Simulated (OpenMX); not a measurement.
## A series of single points on CsBr

System: CsBr (2 atoms in the cell).
Method: Kohn-Sham DFT of a periodic cell, PBE, OpenMX 2013 PBE set, no spin polarisation (OpenMX 3.8.5).

The 7 runs differ only in the geometry, by an even scaling of the cell at fixed fractional positions. The structure derives from a Materials Project entry.

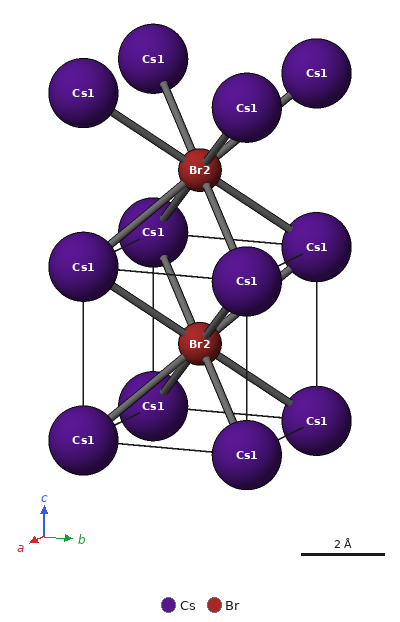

Figure 1. The structure of run 4 (ball-and-stick view of the cell of the calculation, repeated 1 × 1 × 2, seen slightly off an axis; atoms are numbered from 1 in the order of the input). An atom can appear more than once, as a periodic image.

## Input of run 4
```
System.CurrrentDirectory             ./
System.Name                          CsBr
DATA.PATH                            ./DFT_DATA13
level.of.stdout                      1
level.of.fileout                     0
Species.Number                       2
<Definition.of.Atomic.Species
  Cs  Cs12.0-s3p2d2          Cs_PBE13
  Br  Br7.0-s3p2d2           Br_PBE13
Definition.of.Atomic.Species>

Atoms.Number                         2
Atoms.SpeciesAndCoordinates.Unit     FRAC
<Atoms.SpeciesAndCoordinates
    1  Cs    0.0000000000    0.0000000000    0.0000000000   4.500  4.500
    2  Br    0.5000000000    0.5000000000    0.5000000000   3.500  3.500
Atoms.SpeciesAndCoordinates>

Atoms.UnitVectors.Unit               Ang
<Atoms.UnitVectors
     4.3256222200    0.0000000000    0.0000000000
     0.0000000000    4.3256222200    0.0000000000
     0.0000000000    0.0000000000    4.3256222200
Atoms.UnitVectors>

scf.XcType                           GGA-PBE
scf.SpinPolarization                 off
scf.ElectronicTemperature            580.226
scf.energycutoff                     300.0
scf.maxIter                          100
scf.EigenvalueSolver                 band
scf.Kgrid                            7 7 7
scf.Mixing.Type                      rmm-diisk
scf.Init.Mixing.Weight               0.05
scf.Min.Mixing.Weight                0.001
scf.Max.Mixing.Weight                0.3
scf.Mixing.History                   25
scf.Mixing.StartPulay                8
scf.criterion                        1.0e-8
MD.Type                              nomd
```

Command:
```bash
openmx CsBr.dat -nt 1 > CsBr.std
```

Lattice vectors (Å) and fractional positions of run 4:
```
   4.325622    0.000000    0.000000
   0.000000    4.325622    0.000000
   0.000000    0.000000    4.325622
Cs  0.000000  0.000000  0.000000
Br  0.500000  0.500000  0.500000
```

Run 2 has the same physical settings and fractional positions; its lattice vectors (Å) are:
```
   4.267161    0.000000    0.000000
   0.000000    4.267161    0.000000
   0.000000    0.000000    4.267161
```

## Results, with one run withheld

| run | volume per atom (Å³) | free energy per atom, from the lowest run given (meV) | gap on the mesh (eV) |
| --- | --- | --- | --- |
| 1 | 38.040 | 23.80 | 4.77 |
| 2 | 38.850 | ? | ? |
| 3 | 39.659 | 9.14 | 4.62 |
| 4 | 40.468 | 4.56 | 4.52 |
| 5 | 41.278 | 1.61 | 4.43 |
| 6 | 42.087 | 0.13 | 4.35 |
| 7 | 42.896 | 0.00 | 4.27 |

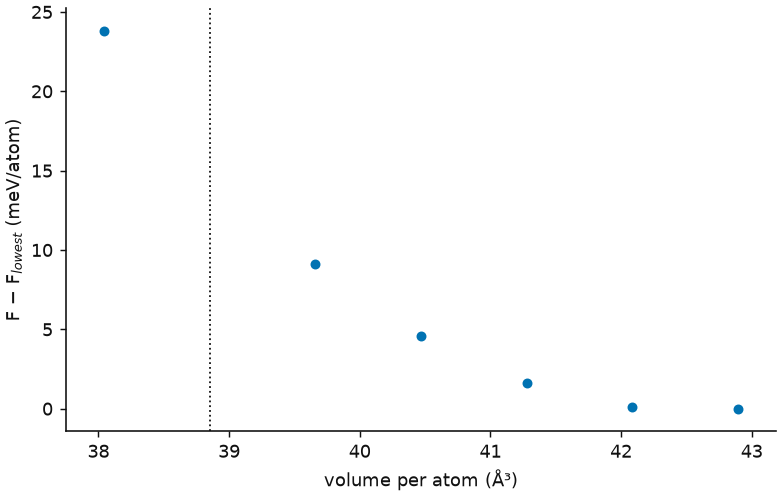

Figure 2. Free energy per atom of the runs given; the dotted line marks run 2.

What should run 2 give?

A cubic polynomial in V^(−2/3) (the Birch–Murnaghan form), fitted to the 6 runs given, misses them by under 0.01 meV per atom. With x = V^(−2/3) − 0.08454 Å⁻², it reads F = 3.6298 + 2958.3 x + 5.8458e+05 x² − 7.0203e+05 x³ (meV per atom). At run 2 it gives 15.49 meV per atom, and the run itself gives 15.51. The fit has its minimum at 42.571 Å³ per atom, where V d²F/dV² gives 13.3 GPa: the bulk modulus at this level, since symmetry fixes the shape and the positions. The gap on the mesh goes, without turning, from 4.77 eV in run 1 to 4.27 eV in run 7; run 2 has 4.73 eV. These are gaps of this functional on this mesh, which can miss the band edges; they aren't the measured gap.

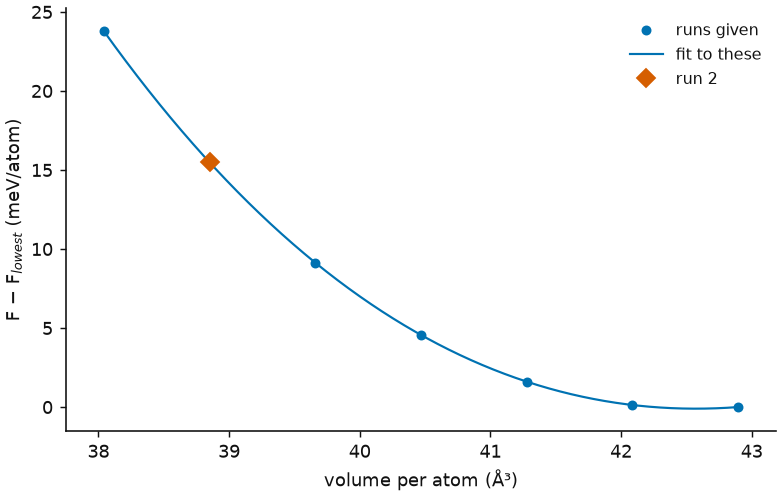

Figure 3. The fit and the withheld run.

## Some lines of the output (run 2)
```
[...]
  Cell_Volume =    524.340619424289 (Bohr^3)
        Total energy (Hartree) at MD = 1
   kloop=0
   kloop=1
   kloop=171
```

Notes: With a small basis of atomic orbitals these values can differ much from converged plane-wave results.

Cost: 7 timed runs behind this (PBE single point; inputs of 2 atoms) needed 2.3 to 2.8 min of wall time each (median 2.5 min), on one thread of Arm Neoverse V1 or Arm Neoverse V2. The hosts were shared, so the times are rough.
